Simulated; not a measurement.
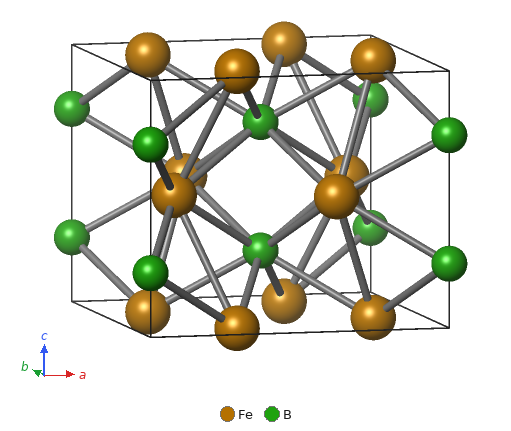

Drawn in the ball-and-stick manner and seen slightly off an axis. Thin lines show the conventional unit cell, with boundary atoms drawn in all their periodic places. Cell: a = 5.05 Å, b = 5.05 Å, c = 4.23 Å, α = 90.00°, β = 90.00°, γ = 90.00°.

Starting structure: a structure as deposited in the Crystallography Open Database. Earlier steps of the study may have refined or changed the cell and positions. It went into a calculation with the program.

Q: Caption:

A: The structure is one of Fe₂B. The lattice is body-centred tetragonal and the space group I4/mcm (No. 140). Content of the cell: 8 Fe, 4 B (Z = 4). Counting atoms within bonding range gives coordination numbers of Fe 7 and B 8. Some metal-metal contacts may not be counted.

Setup: DFT PBE, scalar-relativistic, plane waves, PAW; E_cut = 420 eV, k-points about 0.16 Å⁻¹ apart, Gaussian smearing of 0.1 eV, collinear spins.

Q: Which atoms carry magnetic moments in this run, and how do they order?

A: The state reached is ferromagnetic. Sizes: Fe 1.9 μB; net moment 7.3 μB in the run's cell of 6 atoms.

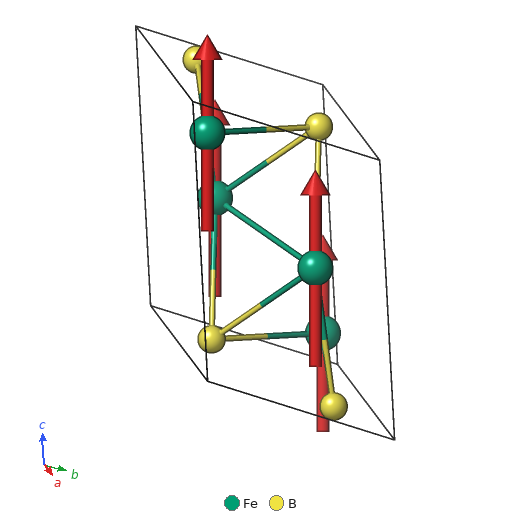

Site moments above 0.25 μB as arrows, small induced ones on non-metal atoms left out (red along the largest or up, blue against, purple across). The run's cell of 6 atoms is drawn, so axes and origin can differ from the first picture.

Q: Predict the gap.

A: No gap: in this calculation bands cross the Fermi level.

Q: What net charge does each kind of atom have (Bader)?

A: Fe +0.28 e; B -0.56 e.

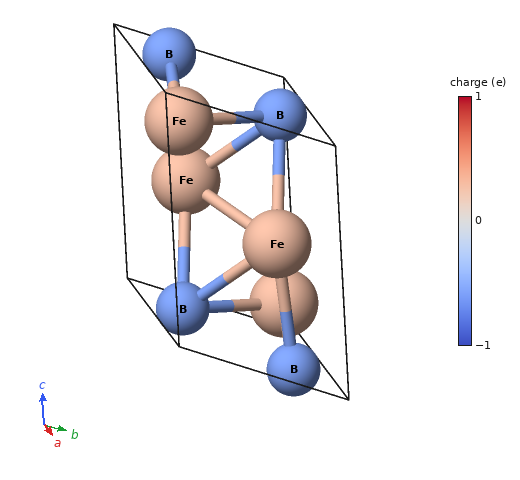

The atoms coloured by those charges. The run's cell of 6 atoms is drawn, so axes and origin can differ from the first picture.

Q: Is the structure in equilibrium?

A: Yes. All forces vanish to within 0.01 eV/Å. The pressure is 0.0 GPa, close to zero.

Time and hardware: the run behind this (6 atoms in its input, 2 SCF iterations) took 6.5 min on one thread of Intel Xeon at 2.5 GHz (Skylake/Cascade Lake), with a peak memory of 0.87 GiB. Launch command: `dft run input.yaml --threads 1 --pin off --max-ram 2560MiB --backend cpu --events-out ev --progress --plain --runs-dir out`. The host was shared, and the program was a development build.
